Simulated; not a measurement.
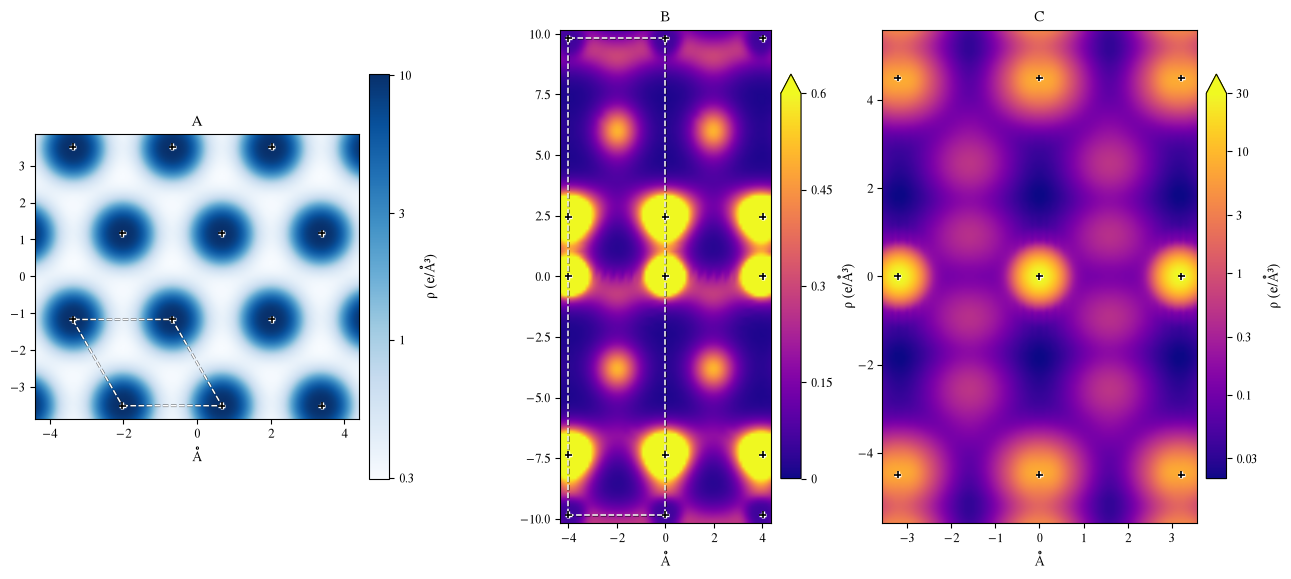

The valence pseudo-density of 3 systems, each on a plane through atoms (crosses mark nuclei in the plane).

These are results of DFT r2SCAN, scalar-relativistic, plane waves, PAW, not measurements.

System 1: Ru, the (001) plane of the conventional cell. Space group P6₃/mmc; a cell that goes back to a database of computed crystals (as listed there, or changed since), not necessarily the ambient phase; computed without spin polarisation.

```cif
data_structure
_symmetry_space_group_name_H-M 'P 1'
_symmetry_Int_Tables_number 1
_cell_length_a 2.7025
_cell_length_b 2.7025
_cell_length_c 4.2658
_cell_angle_alpha 90.000
_cell_angle_beta 90.000
_cell_angle_gamma 120.000
_cell_volume 26.98
loop_
_atom_site_label
_atom_site_type_symbol
_atom_site_fract_x
_atom_site_fract_y
_atom_site_fract_z
_atom_site_occupancy
Ru1 Ru 0.33333 0.66667 0.25000 1
Ru2 Ru 0.66667 0.33333 0.75000 1
```

System 2: MgO2, the (100) plane of the conventional cell. Space group R-3m; a cell that goes back to a database of computed crystals (as listed there, or changed since), not necessarily the ambient phase; computed pressure about −5 GPa in this cell.

System 3: AlGaAs2, the (100) plane of the conventional cell. Space group R3m; a cell that goes back to a database of computed crystals (as listed there, or changed since), not necessarily the ambient phase.

**Match each panel to its system.**

Panel A is system 1, Ru: the plane holds Ru. Ru–Ru (2.70 Å): the density is about 0.39 e/Å³ at the midpoint. Panel B is system 3, AlGaAs2: the plane holds Al, Ga and As. Al–As (2.46 Å): ρ is about 0.49 e/Å³ halfway. Panel C is system 2, MgO2: the plane holds Mg and O.

Wall times: r2SCAN single point (3 atoms), 7.4 s; r2SCAN cell relaxation (2 runs, 2 to 4 atoms), 53 s to 2.3 min each. They ran on one thread of Arm Neoverse V2 or Intel Xeon 6975P-C (Granite Rapids). Launch command: `dft run input.yaml --threads 1 --pin off --max-ram 2560MiB --backend cpu --events-out ev --progress --plain --runs-dir out`. The times give a sense of scale, and aren't a controlled comparison. The hosts were shared, so the times are rough. The program was a development build.
